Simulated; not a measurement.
## From Mg to Be

System: Mg (I4/mmm, 1 atom in the cell).
Method of run 1: DFT r2SCAN, scalar-relativistic, plane waves, PAW, no spin polarisation.
System of run 2: Be (I4/mmm, 1 atom in the cell).

On run 1: The structure derives from a Materials Project entry. On run 2: The structure was made by swapping elements on the sites of another compound; it need not be a known phase. It belongs to a series of runs on one base structure; here: Mg -> Be on all its sites. Text and figures count atoms from 1; the logs count them from 0 in places.

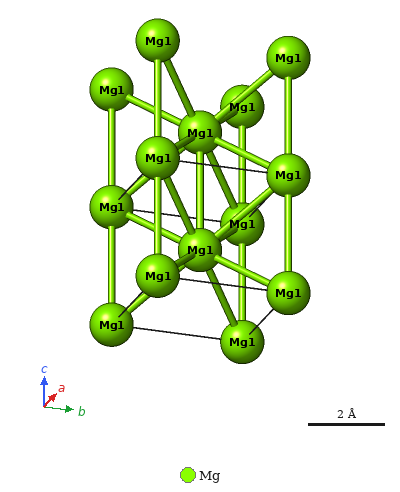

The structure as given in the input (ball-and-stick view of the cell 2 times as large as that of the calculation, set on its symmetry axes, repeated 1 × 1 × 2, seen at an oblique angle; atoms are numbered from 1 in the order of the input). Near neighbours in the crystal (not all of them lie inside the picture): Mg has 10 Mg at 3.09 to 3.36 Å.

**Input, run 1**
```yaml
crystal:
  lattice:
    - [-1.83599163, 1.83599163, 1.67940402]
    - [1.83599163, -1.83599163, 1.67940402]
    - [1.83599163, 1.83599163, -1.67940402]
  atoms:
    - { symbol: Mg, position: [0.0, 0.0, 0.0] }
basis:
  ecutwfc: 500
kpoints:
  mp_grid: { grid: [8, 8, 8] }
hamiltonian:
  xc: r2scan
scf:
  occupations: { method: gaussian, width: 0.1 }
output:
  forces: true
  stress: true
  eigenvalues: true
```

Hardware: 1 thread of an Arm (aarch64) CPU, shared host.

**Output, shortened to warnings, some set-up lines, iterations and results (run 1)**
```
Basis set: ecut = 500 eV, 571 PW (Γ), exchange–correlation on 96×96×96 points (64 copies of the dense FFT grid, shifted against one another)
Symmetry: 16 space group operations
k-points: 59 of 512
Initial density: superposition of atomic densities (neutral atoms: chi_scale 0, normalization atom), corrected by the library's trained network
[...]
SCF iter   1: F=—  HF=-1926.377112 eV  |F-HF|=—  |Δ(HF+E_count)|=         —  Δρ=7.48e-3  dr2=3.98e-3  dr2_τ=3.07e-4  ethr=1.77e-3  ⟨swp⟩=5.7  Hψ=3824  notcnv=0
SCF iter   2: F=—  HF=-1926.381134 eV  |F-HF|=—  |Δ(HF+E_count)|=   4.02e-3  Δρ=2.35e-3  dr2=5.86e-4  dr2_τ=2.15e-5  ethr=3.98e-5  ⟨swp⟩=2.0  Hψ=1530  notcnv=0  defer=4
SCF iter   3: F=—  HF=-1926.381396 eV  |F-HF|=—  |Δ(HF+E_count)|=   2.62e-4  Δρ=4.57e-4  dr2=3.85e-5  dr2_τ=8.45e-7  ethr=5.86e-6  ⟨swp⟩=2.0  Hψ=822  notcnv=0  defer=4
SCF iter   4: F=—  HF=-1926.381411 eV  |F-HF|=—  |Δ(HF+E_count)|=   1.58e-5  Δρ=2.33e-5  dr2=9.05e-8  dr2_τ=7.16e-9  ethr=3.85e-7  ⟨swp⟩=1.7  Hψ=749  notcnv=0  defer=4
SCF iter   5: F=-1926.381412 eV  HF=-1926.381411 eV  |F-HF|=3.81e-9  |Δ(HF+E_count)|=   1.02e-7  Δρ=4.01e-6  dr2=1.72e-9  dr2_τ=2.55e-10  ethr=9.05e-10  ⟨swp⟩=2.0  Hψ=779  …
SCF iter   6: F=-1926.381412 eV  HF=-1926.381412 eV  |F-HF|=2.86e-11  |Δ(HF+E_count)|=   4.40e-9  Δρ=5.75e-7  dr2=6.94e-11  dr2_τ=1.47e-12  ethr=1.72e-11  ⟨swp⟩=1.9  Hψ=1688  …
SCF 1 converged in 6 iterations: F = -1926.381412 eV  dr2 = 6.94e-11
SCF converged after 6 iterations
Free energy (F): -1926.381412 eV
Harris-Foulkes:  -1926.381412 eV  (|F-HF|=2.86e-11)
Internal energy: -1926.380231 eV  (E = F + TS)
E sigma→0 (E₀):  -1926.380821 eV
Entropy (-TS):   -0.001181 eV (-1.181 meV/atom)
Fermi energy:    5.827635 eV
--- Per-component energies (eV) ---
  E_band       = -370.692793
  E_kinetic    = 74.352948
  E_local      = -1616.274490  (includes V_loc(G=0)·N_el)
  E_nonlocal   = 95.899475
  E_hartree    = 577.280817
  E_xc         = -26.409088
  E_vxc        = -38.336415  (∫ρ·V_xc dr)
  E_paw        = -296.282717  (= ΣΔE_a)
  E_vpaw       = -43.394620  (= ΣTr[D̂ρ^β])
  E_aug_tail   = -0.000002  (compensation charges beyond the density's cutoff)
  E_vtau       = 2.498941  (kinetic-family band-sum trace: ∫τ·v_τ [+ j·A + Jᵃ·Aᵃ] dr)
  E_ewald      = -734.920965
  E_core_change = -0.026208  (= ΣΔE_core)
  E_smearing   = -0.001181  (= −TS)
  E_closure    = -0.000000  (closes the sum)
  Σ components = -1926.381412   (vs F -1926.381412, Δ=0.00e0)
--- Forces (eV/Å), atoms counted from 1 ---
  atom   1  Mg    -0.00000000    -0.00000000     0.00000000
  max |Σ_I F_I| component: 1.54e-33 eV/Å
--- Stress (GPa, compression-positive) ---
       -0.094172       0.000000       0.000000
        0.000000      -0.094172       0.000000
        0.000000       0.000000      -0.126335
  P = ⅓ Tr σ = -0.1049 GPa (-1.049 kbar)
```

The input of run 2 differs as follows (lines with − go, lines with + come):
```diff
-    - [-1.83599163, 1.83599163, 1.67940402]
-    - [1.83599163, -1.83599163, 1.67940402]
-    - [1.83599163, 1.83599163, -1.67940402]
+    - [-1.4136124988, 1.4136124988, 1.3222337796]
+    - [1.4136124988, -1.4136124988, 1.3222337796]
+    - [1.4136124988, 1.4136124988, -1.3222337796]
-    - { symbol: Mg, position: [0.0, 0.0, 0.0] }
+    - { symbol: Be, position: [0.0, 0.0, 0.0] }
-  mp_grid: { grid: [8, 8, 8] }
+  mp_grid: { grid: [10, 10, 10] }
```

How does run 2 compare with run 1?

The total energies belong to different systems, so their difference says nothing on which is more stable or more accurate. The pressure goes from −0.10 to −22.02 GPa. The volume per atom goes from 22.64 to 10.57 Å³. The number of SCF iterations is the same. The irreducible k-points go from 59 to 102. The plane waves at Γ go from 571 to 281.

**Output, shortened to warnings, some set-up lines, iterations and results (run 2)**
```
Basis set: ecut = 500 eV, 281 PW (Γ), exchange–correlation on 72×72×72 points (64 copies of the dense FFT grid, shifted against one another)
Symmetry: 16 space group operations
k-points: 102 of 1000
Initial density: superposition of atomic densities (neutral atoms: chi_scale 0, normalization atom), corrected by the library's trained network
[...]
SCF iter   1: F=—  HF=-92.996920 eV  |F-HF|=—  |Δ(HF+E_count)|=         —  Δρ=3.04e-3  dr2=8.18e-4  dr2_τ=1.52e-2  ethr=1.77e-3  ⟨swp⟩=4.9  Hψ=5059  notcnv=0
SCF iter   2: F=—  HF=-93.006284 eV  |F-HF|=—  |Δ(HF+E_count)|=   9.36e-3  Δρ=2.28e-3  dr2=4.64e-4  dr2_τ=1.30e-6  ethr=4.09e-5  ⟨swp⟩=2.0  Hψ=1836  notcnv=0
SCF iter   3: F=—  HF=-93.006234 eV  |F-HF|=—  |Δ(HF+E_count)|=   5.06e-5  Δρ=8.45e-4  dr2=6.11e-5  dr2_τ=2.06e-6  ethr=2.32e-5  ⟨swp⟩=1.0  Hψ=550  notcnv=0
SCF iter   4: F=—  HF=-93.006235 eV  |F-HF|=—  |Δ(HF+E_count)|=   7.85e-7  Δρ=4.24e-4  dr2=1.54e-5  dr2_τ=9.22e-8  ethr=3.05e-6  ⟨swp⟩=1.0  Hψ=550  notcnv=0
SCF iter   5: F=—  HF=-93.006235 eV  |F-HF|=—  |Δ(HF+E_count)|=   3.92e-7  Δρ=5.34e-5  dr2=2.43e-7  dr2_τ=6.37e-10  ethr=7.72e-7  ⟨swp⟩=1.0  Hψ=550  notcnv=0
SCF iter   6: F=-93.006235 eV  HF=-93.006235 eV  |F-HF|=6.54e-11  |Δ(HF+E_count)|=   1.24e-8  Δρ=5.30e-6  dr2=2.39e-9  dr2_τ=1.33e-11  ethr=5.00e-9  ⟨swp⟩=4.4  Hψ=2391  …
SCF 1 converged in 6 iterations: F = -93.006235 eV  dr2 = 2.39e-9
SCF converged after 6 iterations
Free energy (F): -93.006235 eV
Harris-Foulkes:  -93.006235 eV  (|F-HF|=6.54e-11)
Internal energy: -93.005631 eV  (E = F + TS)
E sigma→0 (E₀):  -93.005933 eV
Entropy (-TS):   -0.000604 eV (-0.604 meV/atom)
Fermi energy:    6.149729 eV
--- Per-component energies (eV) ---
  E_band       = 2.480856
  E_kinetic    = 17.399236
  E_local      = 2.143206  (includes V_loc(G=0)·N_el)
  E_nonlocal   = 3.641530
  E_hartree    = 0.012790
  E_xc         = -17.606704
  E_vxc        = -20.460554  (∫ρ·V_xc dr)
  E_paw        = -60.682144  (= ΣΔE_a)
  E_vpaw       = -1.076477  (= ΣTr[D̂ρ^β])
  E_aug_tail   = -0.000000  (compensation charges beyond the density's cutoff)
  E_vtau       = 0.808335  (kinetic-family band-sum trace: ∫τ·v_τ [+ j·A + Jᵃ·Aᵃ] dr)
  E_ewald      = -37.901517
  E_core_change = -0.012027  (= ΣΔE_core)
  E_smearing   = -0.000604  (= −TS)
  E_closure    = 0.000000  (closes the sum)
  Σ components = -93.006235   (vs F -93.006235, Δ=0.00e0)
--- Forces (eV/Å), atoms counted from 1 ---
  atom   1  Be     0.00000000    -0.00000000    -0.00000000
  max |Σ_I F_I| component: 4.91e-33 eV/Å
--- Stress (GPa, compression-positive) ---
      -20.329208      -0.000000      -0.000000
       -0.000000     -20.329208       0.000000
       -0.000000      -0.000000     -25.416086
  P = ⅓ Tr σ = -22.0248 GPa (-220.248 kbar)
```

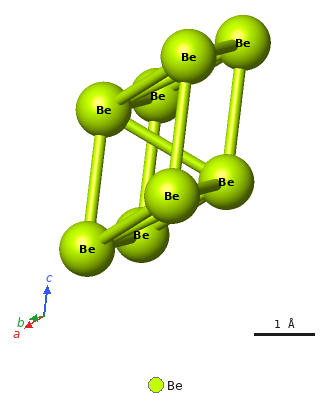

The input structure of run 2 (ball-and-stick view of the cell of the calculation, seen at an oblique angle).

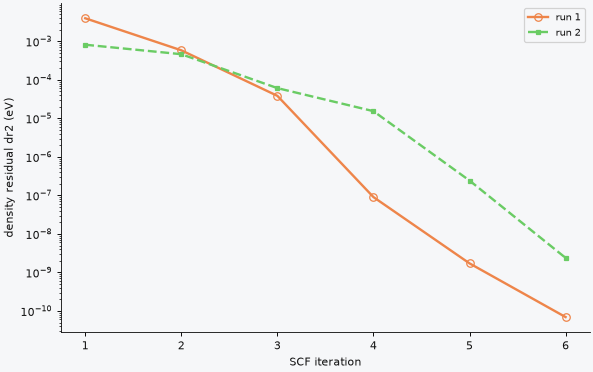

Convergence of the two runs: density residual dr2 against the SCF iteration. Run 1 takes 6 iterations in all, and run 2 takes 6.

**The two runs side by side**

| quantity | run 1 | run 2 |
| --- | --- | --- |
| outcome | converged | converged |
| free energy per atom (eV) | −1926.3814 | −93.0062 |
| energy per atom, smearing taken to zero (eV) | −1926.3808 | −93.0059 |
| gap on the mesh (eV) | 0.00 | 0.00 |
| pressure (GPa) | −0.10 | −22.02 |
| volume per atom (Å³) | 22.64 | 10.57 |
| largest force (eV/Å) | 0.000 | 0.000 |
| SCF iterations | 6 | 6 |
| irreducible k-points | 59 | 102 |
| plane waves at Γ | 571 | 281 |
| wall time (shared host) | 1.9 s | 1.3 s |

For run 2: The cell is under a tension of 22 GPa at this level, so it is not at its volume of zero pressure.
